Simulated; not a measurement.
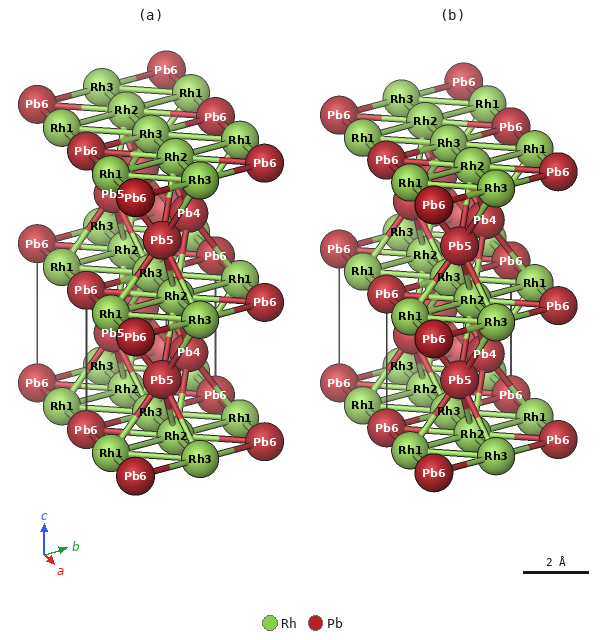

Left: crystalline RhPb (set up in P6/mmm). Right: the same structure after one change, at the same scale. The picture is a ball-and-stick view of the cell of the calculation, repeated 2 × 1 × 2 with one cell outlined, seen slightly off an axis.

All numbers below come from DFT PBEsol, scalar-relativistic, plane waves, PAW. (plane-wave cutoff 420 eV; k-point mesh 6 × 6 × 8; occupations gaussian; smearing width 0.1 eV; no spin polarisation)

The crystal is put under a hydrostatic pressure of 20 GPa. Cell and atoms are relaxed at that pressure.

**And its effect?**

Energy change: +123 meV per atom. Pressure: 0.0 GPa before, 20.0 GPa after. Both are metals. The volume changes by −10.8 %, with a = b 5.663 → 5.454 Å (−3.7 %), c 4.443 → 4.271 Å (−3.9 %). No atom moves by more than 0.005 Å relative to the cell. Among the bonded contacts that change: Pb–Rh 2.758 → 2.653 Å, Pb–Rh 2.831 → 2.727 Å, Rh–Rh 2.831 → 2.727 Å. The space group stays P6/mmm (No. 191).

Cost: of two of the runs behind this (inputs of 6 atoms), the shorter needed 34 s of wall time and the longer 55 s, on 1 to 2 threads of Arm Neoverse V2. Among them: PBEsol cell relaxation, 34 s on 2 threads. The hosts were shared, so the times are rough. The program was a development build.
